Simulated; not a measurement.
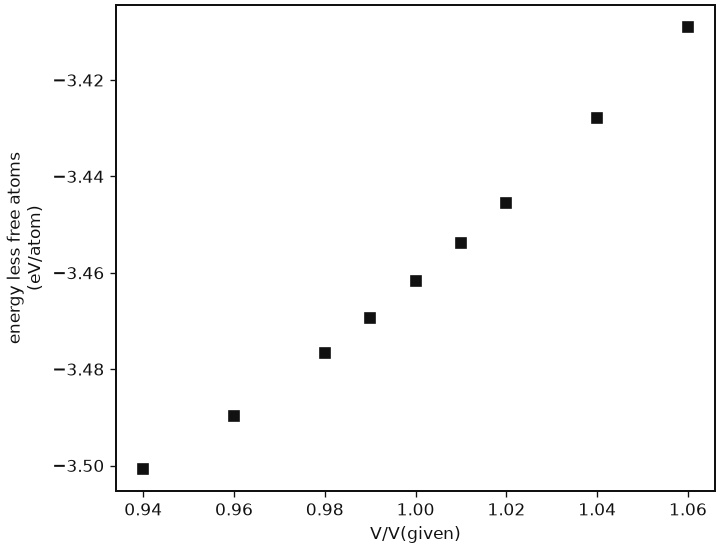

The figure shows the energy less free atoms against V/V(given).

Calculation: periodic Kohn-Sham DFT of a crystal at fixed atoms, scaled to the stated factor times the given cell; pressure positive in compression, energy less spherical unpolarised free atoms. Level: PBEsol.

For which of these solids was it computed?
A. SnTe, Fm-3m (No. 225), 31.4 Å³/atom
B. CuCl, P6_3mc (No. 186), 21.3 Å³/atom
C. Ca₂AsI, R-3m (No. 166), 31.1 Å³/atom

Answer. B, CuCl: energy less free atoms from −3.5007 eV/atom to −3.4090 eV/atom. The others give: SnTe, energy less free atoms from −4.1505 eV/atom to −4.1294 eV/atom, V0 31.09 Å³/atom, B0 47.2 GPa; Ca₂AsI, energy less free atoms from −4.1912 eV/atom to −4.1588 eV/atom.

For Ca₂AsI, limits of the calculation: no spin-orbit coupling on heavy atoms; the atomic fractions, and in a volume scan the shape, are frozen while scaling, which makes layered, chain and framework solids too stiff.

For CuCl, limits of the calculation: small gap, it may come from the mesh; the volumes run don't bracket the minimum of the energy, so any equilibrium value is extrapolated; the atomic fractions, and in a volume scan the shape, are frozen while scaling, which makes layered, chain and framework solids too stiff.

For SnTe, limits of the calculation: no spin-orbit coupling on heavy atoms; small gap, it may come from the mesh.

Timing: 22 timed runs behind this (inputs of 2 to 4 atoms) took 14 s to 2.5 min of wall time each (median 38 s), on one thread of Arm Neoverse V2 or Intel Xeon Platinum 8488C (Sapphire Rapids). Launch command of the longest: `dft run input.yaml --threads 1 --pin off --max-ram 6144MiB --backend cpu --events-out ev --progress --plain --runs-dir out`. The hosts were shared, and the program was a development build.
